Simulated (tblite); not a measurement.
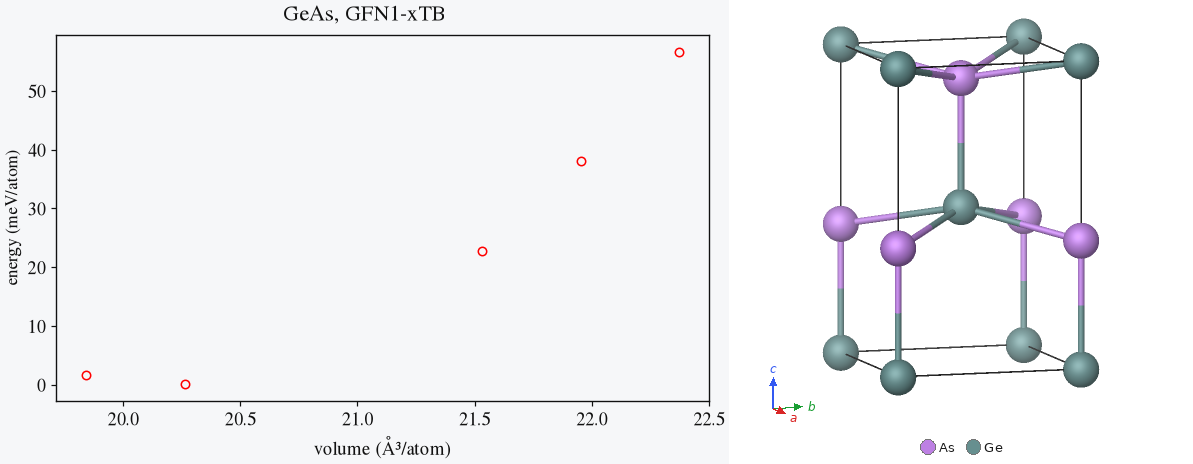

Plotted: energy against volume for GeAs, space group I4mm (No. 107). The conventional cell is drawn beside the plot.

Cell as given: a = 4.018 Å, b = 4.018 Å, c = 4.018 Å, α = 124.64°, β = 124.64°, γ = 82.14°; 2 atoms.

How it was computed, with tblite 0.8.0: tight-binding or semiempirical theory, no spin polarisation; energies at scaled volumes of the given cell, shape and fractions fixed, counted from the fit's minimum, third-order Birch-Murnaghan fit. Level: GFN1-xTB.

- k mesh: 1×1×1
- occupations: Fermi–Dirac
- smearing width: 0.05 eV
- potentials: the method's own minimal valence basis
- program settings: supercell 4,4,4

The points at volume 20.69 Å³/atom and 21.11 Å³/atom are left out of the plot. What values does the calculation give there?

```json
{"volume (Å³/atom)": "20.69", "energy (meV/atom)": "3.36"}
{"volume (Å³/atom)": "21.11", "energy (meV/atom)": "11.07"}
```

Keep in mind: gamma point supercell; shape and atomic fractions are frozen while scaling, which makes layered, chain and framework solids too stiff.

Timing: 8 timed runs behind this took 15 s to 1.8 min of wall time each (median 15 s), on one thread of Arm Neoverse V2. The hosts were shared with other jobs.
